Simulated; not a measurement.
## Geometry relaxation, with input and output: Ir (part 2 of 2)

Ir (slab, 5 atoms in the cell); DFT PBE, scalar-relativistic, plane waves, PAW, no spin polarisation; cutoff 420 eV, 15×15×1 k-mesh, Gaussian smearing of 0.1 eV. The structure derives from an entry of the Crystallography Open Database. It belongs to a series of runs on one base structure; here: (1 1 1) slab, atoms relaxed.

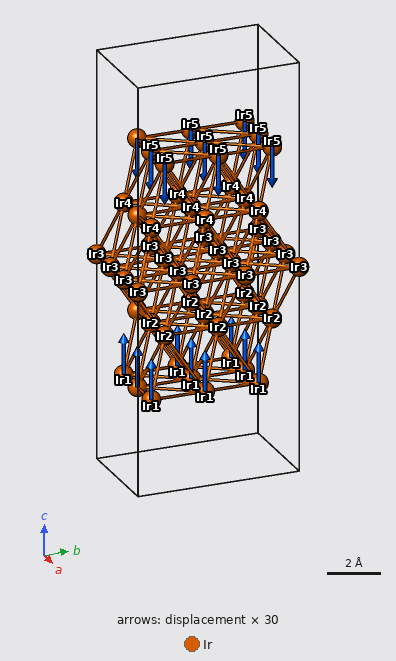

**Figure 1.** The starting structure with the displacements as blue arrows, magnified 30 times (ball-and-stick view of the 3 × 3 repeat of the cell, with the vacuum cut short, seen slightly off an axis). The largest moves, 0.054 Å, are those of Ir1 and Ir5. The cell stays as it was. Distances before and after: Ir1–Ir2 2.737 → 2.698 Å, Ir2–Ir3 2.737 → 2.732 Å. The energy falls by 5.0 meV per atom in 3 geometry steps. The largest force component goes from 0.48 to 0.0046 eV/Å. The line search rejected the trial step at point 1 (counted from 0) and went back. (Atoms are counted from 1 in the order of the input.)

```
WARN: The output density's exchange-correlation potential varies sharply where the density is thin. Do not read a vacuum level from v_tot or v_xc, or from such a field of the output density. On a cell that repeats whose density bears no net charge and no dipole along the vacuum's axis use v_es (v_loc + v_h of the components); under efield.dipole_correction with no amplitude use v_es + v_field, which holds any external_charges[].barrier, or the levels of the report's work_function block, which leave it out; under a non-zero efield.amplitude the vacuum is tilted and has no level; on a cell that repeats and bears such a dipole with no correction it is tilted too, and efield.dipole_correction with no amplitude gives each side of its ramp a level where efield: is served; in a cell that repeats whose density bears a net charge (total_charge, or a fill off its count) it is curved and has none; of a slab under crystal.periodic whose density bears no net charge use v_es, which has a level on each side, short of where the two are joined; of another it falls or rises all the way out and has none; of a slab beside external_charges read slab_vacuum_level instead, which it has where they leave it neutral. The grid or the basis barely resolves most such structure, and the values can differ between equally converged runs; as a rule a tighter scf.convergence.dr2_threshold does not remove it. Where the density itself ripples (under the LDA too) a higher basis.ecutwfc lessens it. The files hold the spikes' plane waves up to the density's cutoff. Files: v_tot_of_output_density and the like, and their columns of v_z.tsv (output.write_potential); v_xc_of_output_density and the like, and their columns of v_comp_z.tsv (output.write_potential_components). Measured: with its Gaussian average of σ = 0.25 Å subtracted twice, the exchange-correlation potential is over 0.1 eV at 12 of the grid points where the equally averaged density (valence and model cores) is under 1e-3 e/Å³, and 0.159 eV at the most among them, at an averaged density of 1.6e-8 e/Å³. The input density's (outcome.potential() and, of a run that writes arrays, v_tot and v_xc) is over 0.1 eV, so measured, at 74 points of its own thin density, 0.121 eV at the most. See output.write_potential in the manual, Limitations
SCF converged after 6 iterations
Free energy (F): -59674.713429 eV
Harris-Foulkes:  -59674.713429 eV  (|F-HF|=2.26e-8)
Internal energy: -59674.690567 eV  (E = F + TS)
E sigma→0 (E₀):  -59674.701998 eV
Entropy (-TS):   -0.022862 eV (-4.572 meV/atom)
Fermi energy:    8.711516 eV
Dipole field:    D = -0.000001 V/Å  (p = -0.000001 e·Å, saw-weighted, corrected)
Work function:   Φ+ = 5.5238 eV   Φ− = 5.5238 eV
Levels:          The Fermi level and band energies are counted from a zero that moves with the ramp; work functions are not
--- Per-component energies (eV) ---
  E_band       = -1836.301390
  E_kinetic    = 3106.890070
  E_local      = -124396.633544  (includes V_loc(G=0)·N_el)
  E_nonlocal   = 364.062629
  E_hartree    = 60871.618352
  E_xc         = -1335.700009
  E_vxc        = -1494.781194  (∫ρ·V_xc dr)
  E_paw        = -46116.735860  (= ΣΔE_a)
  E_vpaw       = -1159.062150  (= ΣTr[D̂ρ^β])
  E_aug_tail   = 0.000275  (compensation charges beyond the density's cutoff)
  E_efield     = 0.000000  (sawtooth field / dipole correction)
  E_vefield    = 0.000000  (∫n·V_field dr)
  E_ewald      = 47831.807520
  E_smearing   = -0.022862  (= −TS)
  E_closure    = -0.000000  (closes the sum)
  Σ components = -59674.713429   (vs F -59674.713429, Δ=0.00e0)
--- Forces (eV/Å), atoms counted from 1 ---
  atom   1  Ir    -0.00000000    -0.00000000     0.00406632
  atom   2  Ir     0.00000000    -0.00000000    -0.00463712
  atom   3  Ir     0.00000000    -0.00000000     0.00000015
  atom   4  Ir     0.00000000     0.00000000     0.00463673
  atom   5  Ir    -0.00000000     0.00000000    -0.00406601
  max |Σ_I F_I| component: 6.16e-8 eV/Å
--- Band table (eV; the first three rows and the last of 27) ---
  k-point 0: bands = ["-84.1266", "-84.1221", "-84.0216", "-83.5631", "-83.5631", "-41.2719", "-41.0775", "-40.7664", "-40.7260", "-40.7260", "-40.7153", "-40.7153", "-40.5894", "-40.5894", "-40.3024", "-40.2923", "-40.1824", "-40.1824", "-40.1824", "-40.1824", "-1.7980", "-0.7891", "0.4646", "1.0504", "1.1164", "4.7221", "4.8599", "4.9287", "4.9287", "5.1254", "5.1254", "5.1755", "5.1755", "5.2980", "5.7320", "5.7320", "5.8143", "5.8143", "6.1517", "7.5481", "7.5481", "7.6299", "7.6299", "8.1883", "8.1883", "8.3046", "8.9194", "9.0404", "9.0404", "9.5329", "9.5329"]
  k-point 1: bands = ["-84.1247", "-84.1204", "-84.0201", "-83.5614", "-83.5614", "-41.2638", "-41.0749", "-40.7866", "-40.7503", "-40.7327", "-40.7213", "-40.7207", "-40.6132", "-40.5946", "-40.2999", "-40.2915", "-40.2059", "-40.2056", "-40.1882", "-40.1881", "-1.6283", "-0.6243", "0.6313", "1.2135", "1.2859", "4.5283", "4.6459", "4.8268", "5.0565", "5.1038", "5.1179", "5.2185", "5.3130", "5.3140", "5.6943", "5.7385", "5.8359", "5.9460", "6.0083", "7.3072", "7.3435", "7.6832", "7.7198", "7.7754", "8.1122", "8.2055", "8.5966", "9.0499", "9.5475", "9.7131", "10.4769"]
  k-point 2: bands = ["-84.1194", "-84.1156", "-84.0158", "-83.5567", "-83.5567", "-41.2406", "-41.0691", "-40.8518", "-40.8178", "-40.7517", "-40.7383", "-40.7287", "-40.6775", "-40.6093", "-40.2961", "-40.2925", "-40.2695", "-40.2671", "-40.2043", "-40.2043", "-1.1424", "-0.1617", "1.0881", "1.6601", "1.7541", "4.0614", "4.3235", "4.5033", "4.7141", "4.9601", "5.3046", "5.3764", "5.5063", "5.5626", "5.6879", "5.7086", "5.8205", "6.0872", "6.3291", "6.8264", "7.1527", "7.2216", "7.3775", "7.7216", "8.0167", "8.2442", "9.0697", "9.1786", "9.5860", "10.6799", "11.7544"]
  k-point 26: bands = ["-84.0775", "-84.0775", "-83.9822", "-83.5197", "-83.5197", "-41.1781", "-41.1463", "-41.1463", "-41.1086", "-41.0571", "-41.0571", "-40.8734", "-40.8734", "-40.8015", "-40.5604", "-40.5592", "-40.5307", "-40.5307", "-40.2631", "-40.2631", "2.6541", "2.7268", "2.7268", "3.2359", "3.3105", "3.3105", "3.5249", "3.8145", "3.8145", "4.6399", "4.9832", "4.9832", "5.7824", "5.8352", "5.8352", "5.8405", "6.9942", "6.9942", "7.3802", "7.6342", "8.7420", "8.7420", "9.1425", "9.2260", "9.2260", "13.9890", "13.9890", "14.1944", "14.8984", "14.8984", "15.8496"]
--- Relaxed structure (4 steps of the walk, 3 accepted, 0 SCFs on fresh bases) ---
  F+E_penalty+E_count = -59674.71342890 eV   max|allowed force component| = 4.637e-3 eV/Å
  atoms:
    - { symbol: Ir, position: [0.6666666666666665, 0.3333333333333333, 0.31556466802650074] }
    - { symbol: Ir, position: [0.3333333333333333, 0.6666666666666666, 0.4068904506321712] }
    - { symbol: Ir, position: [5.8569624385866e-34, 1.0400402216663861e-33, 0.4999999997996144] }
    - { symbol: Ir, position: [0.6666666666666665, 0.3333333333333333, 0.5931095498305169] }
    - { symbol: Ir, position: [0.3333333333333333, 0.6666666666666666, 0.6844353317111965] }
```

### Trajectory as extended XYZ (Å, eV, eV/Å), 4 frames, from step=1 to step=4
```
5
Lattice="2.7370 0.0000 0.0000 -1.3685 2.3703 0.0000 0.0000 0.0000 23.9389" Properties=species:S:1:pos:R:3:forces:R:3 step=1 energy=-59674.68835
Ir    1.3685    0.7901    7.5000    0.0000   0.0000   0.4791
Ir    0.0000    1.5802    9.7347    0.0000   0.0000  -0.3426
Ir    0.0000    0.0000   11.9695    0.0000   0.0000   0.0000
Ir    1.3685    0.7901   14.2042    0.0000   0.0000   0.3426
Ir    0.0000    1.5802   16.4389    0.0000   0.0000  -0.4791
5
Lattice="2.7370 0.0000 0.0000 -1.3685 2.3703 0.0000 0.0000 0.0000 23.9389" Properties=species:S:1:pos:R:3:forces:R:3 step=2 energy=-59674.63352 accepted=F
Ir    1.3685    0.7901    7.6543    0.0000   0.0000  -0.9743
Ir    0.0000    1.5802    9.7660    0.0000   0.0000   0.5327
Ir    0.0000    0.0000   11.9695    0.0000   0.0000   0.0000
Ir    1.3685    0.7901   14.1729    0.0000   0.0000  -0.5327
Ir    0.0000    1.5802   16.2846    0.0000   0.0000   0.9743
5
Lattice="2.7370 0.0000 0.0000 -1.3685 2.3703 0.0000 0.0000 0.0000 23.9389" Properties=species:S:1:pos:R:3:forces:R:3 step=3 energy=-59674.71302
Ir    1.3685    0.7901    7.5590    0.0000   0.0000  -0.0641
Ir    0.0000    1.5802    9.7388    0.0000   0.0000   0.0739
Ir    0.0000    0.0000   11.9695    0.0000   0.0000   0.0000
Ir    1.3685    0.7901   14.2001    0.0000   0.0000  -0.0739
Ir    0.0000    1.5802   16.3799    0.0000   0.0000   0.0641
5
Lattice="2.7370 0.0000 0.0000 -1.3685 2.3703 0.0000 0.0000 0.0000 23.9389" Properties=species:S:1:pos:R:3:forces:R:3 step=4 energy=-59674.71343
Ir    1.3685    0.7901    7.5543    0.0000   0.0000   0.0041
Ir    0.0000    1.5802    9.7405    0.0000   0.0000  -0.0046
Ir    0.0000    0.0000   11.9695    0.0000   0.0000   0.0000
Ir    1.3685    0.7901   14.1984    0.0000   0.0000   0.0046
Ir    0.0000    1.5802   16.3846    0.0000   0.0000  -0.0041
```

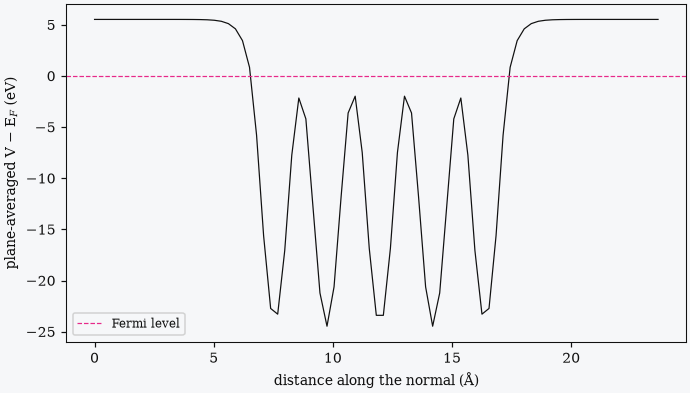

**Figure 2.** Plane average of the electrostatic potential energy of an electron across the cell, from the Fermi level. The vacuum level lies 5.52 eV above the Fermi level.

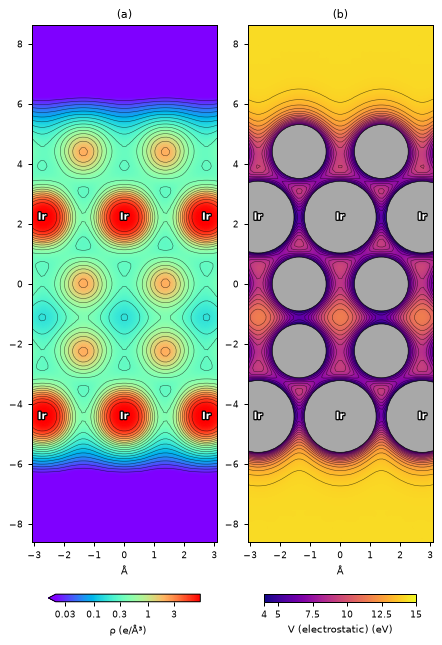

**Figure 3.** (a) valence charge density (pseudo); (b) electrostatic potential (local pseudopotential plus Hartree) felt by an electron on the (11̄0) plane of the calculation cell, a cut from vacuum to vacuum. Grey discs, where drawn, cover atomic cores. The section cuts through Ir sites. The density dies away to nearly zero in the vacuum. The plotted fields are those of the smooth pseudo-waves, so they aren't physical inside the PAW spheres.

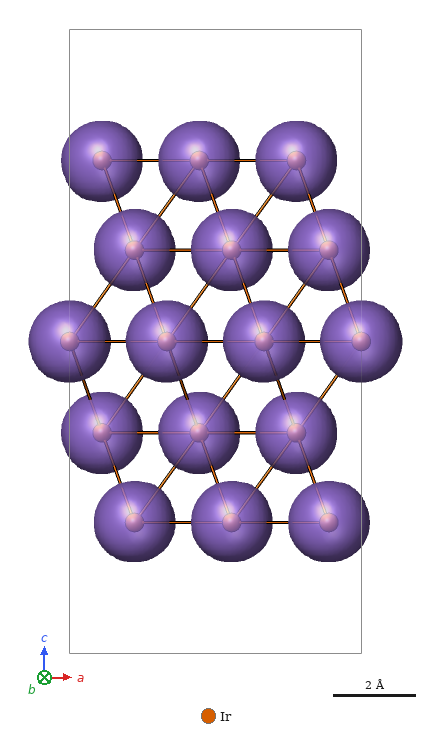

**Figure 4.** Isosurface of the valence electron density at 0.8 e/Å³ (purple), seen along the b axis. Sticks mark near contacts. At this value the density breaks into separate islands; it holds about 75 % of the electrons treated as valence (semicore included). It is pinched off along the Ir–Ir (2.70 Å) contacts. On the grid the lowest density along these lines, outside the cores, is 0.47 e/Å³ (Ir–Ir, 2.70 Å).

The run was set up as follows.

### Input
```yaml
crystal:
  lattice:
    - [2.7369678024, 0.0, 0.0]
    - [-1.3684839012, 2.3702836462, 0.0]
    - [0.0, 0.0, 23.9388994111]
  atoms:
    - { symbol: Ir, position: [0.6666666667, 0.3333333333, 0.3132976112] }
    - { symbol: Ir, position: [0.3333333333, 0.6666666667, 0.4066488056] }
    - { symbol: Ir, position: [0.0, 0.0, 0.5] }
    - { symbol: Ir, position: [0.6666666667, 0.3333333333, 0.5933511944] }
    - { symbol: Ir, position: [0.3333333333, 0.6666666667, 0.6867023888] }
basis:
  ecutwfc: 420
kpoints:
  mp_grid: { grid: [15, 15, 1] }
hamiltonian:
  xc: pbe
scf:
  occupations: { method: gaussian, width: 0.1 }
output:
  forces: true
  eigenvalues: true
  write_density: true
  write_potential: true
  elf: true
  volumetric_format: npy
relax:
  adjacent_minimum: "off"
  f_tol: 0.02
  max_steps: 60
efield:
  axis: 3
  dipole_correction: true
  ramp_width: 0.04
```

Launch command:
```bash
dft run input.yaml --threads 1 --pin off --max-ram 2560MiB --backend cpu --events-out ev --progress --plain --runs-dir out
```

### Results in brief

```json
{"quantity": "outcome", "value": "converged"}
{"quantity": "electrons treated", "value": "85"}
{"quantity": "free energy", "value": "−59674.7134 eV"}
{"quantity": "work function, top face", "value": "5.52 eV"}
{"quantity": "work function, bottom face", "value": "5.52 eV"}
{"quantity": "Fermi energy", "value": "8.712 eV"}
{"quantity": "gap on the k-point mesh", "value": "none (metallic)"}
{"quantity": "final volume", "value": "155.30 Å³"}
{"quantity": "work function (upper face)", "value": "5.52 eV"}
{"quantity": "largest force (length of the vector) at the end", "value": "0.005 eV/Å"}
{"quantity": "hardware", "value": "1 thread of Intel Xeon (Sapphire Rapids), 192 GiB of memory available, shared host"}
{"quantity": "wall time", "value": "1.8 min"}
{"quantity": "peak memory", "value": "0.51 GiB"}
```

### Notes

Warnings of the run: the exchange-correlation potential is rough where the density is thin. Spin–orbit coupling is left out, which matters for Ir.
